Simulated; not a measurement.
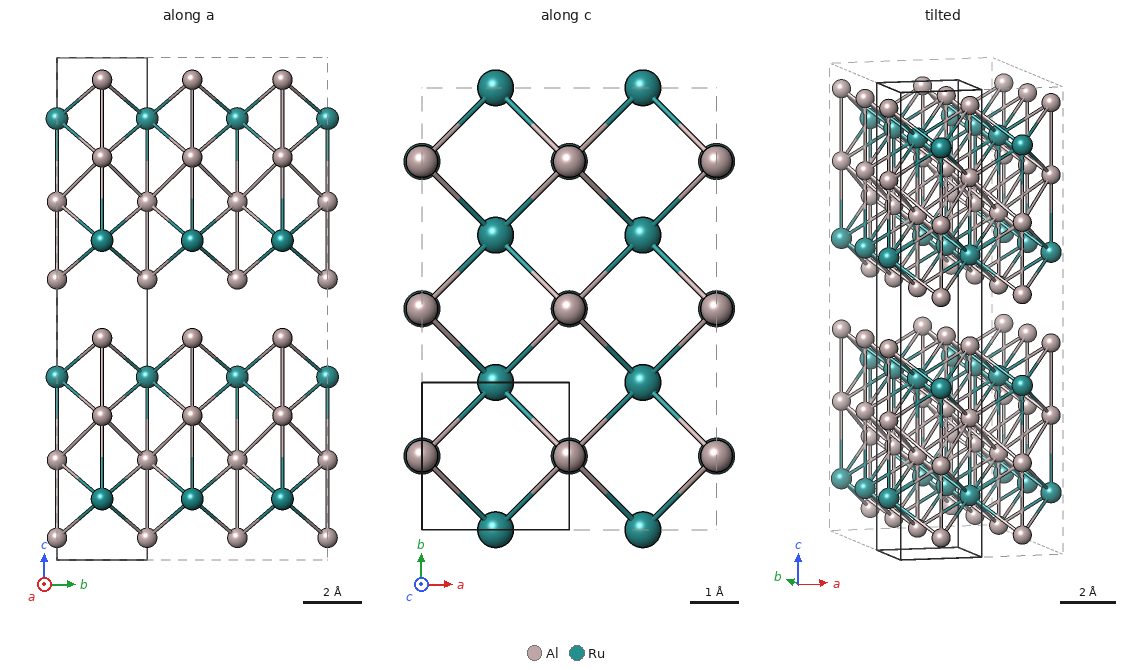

We look at a ball-and-stick model of the crystal along the a axis, along the c axis and slightly off an axis. The solid frame is a single conventional unit cell within a 2×3×1 block.

Caption:

The compound is Al2Ru. The atoms follow space group P4/nmm (No. 129); the Bravais lattice is primitive tetragonal. The cell comprises 4 formula units: 8 Al, 4 Ru. Within bonding distance, the neighbour counts come to Al 5 to 10 (mean 8.8) and Ru 9 to 10 (mean 9.5). Some metal-metal contacts may not be counted.

The model was built from a structure listed in the Materials Project. The crystal was then opened or pressed together across a cut. It was run through an electronic-structure code as a DFT input.

At this level of theory the run's own cell isn't at rest (forces up to 1.1 eV/Å), so its distances can differ from those at equilibrium, the more so the softer the solid.

Time and hardware: the r2SCAN single point behind this (12 atoms in its input) took 26 s (wall time) on 2 threads of virtual AMD Turin (Zen 5), with a peak memory of 1.1 GiB. The host was shared, so the time is rough. The program was a development build.
